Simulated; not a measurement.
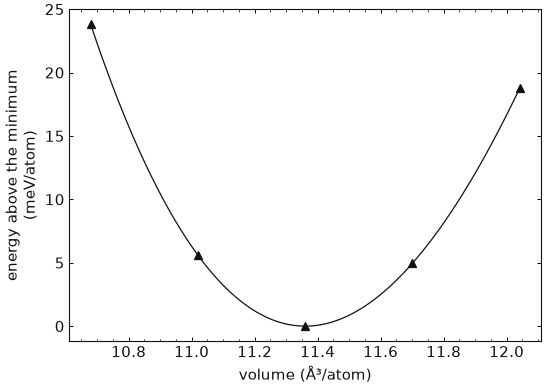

The plot gives the computed energy above the minimum against volume.

How it was computed, with an electronic-structure code: third-order Birch-Murnaghan fit to density functional energies at scaled volumes of the given relaxed cell, shape and atoms relaxed at each volume (as far as symmetry leaves them free); energies count from the fitted minimum; plane waves with PAW datasets, Γ-centred k mesh. Level: PBEsol, no spin polarisation.

Q: For which of these solids was it computed?
A. W, Im-3m (No. 229)
B. ZrB₂, P6/mmm (No. 191)
C. Cu, I4/mmm (No. 139)

A: C, Cu: energy above the minimum from 0.0 meV/atom to 23.8 meV/atom, V0 11.36 Å³/atom, B0 165 GPa. The others give: ZrB₂, energy above the minimum from 0.0 meV/atom to 139.1 meV/atom, V0 10.08 Å³/atom, B0 250 GPa; W, energy above the minimum from 0.0 meV/atom to 64.1 meV/atom, V0 15.69 Å³/atom, B0 327 GPa.

Cost: 18 of the runs behind this took 2.1 to 41 s of wall time each (median 19 s), on one thread of various AMD EPYC, Arm Neoverse and Intel Xeon processors. The hosts were shared, so the times are rough. The program was a development build.
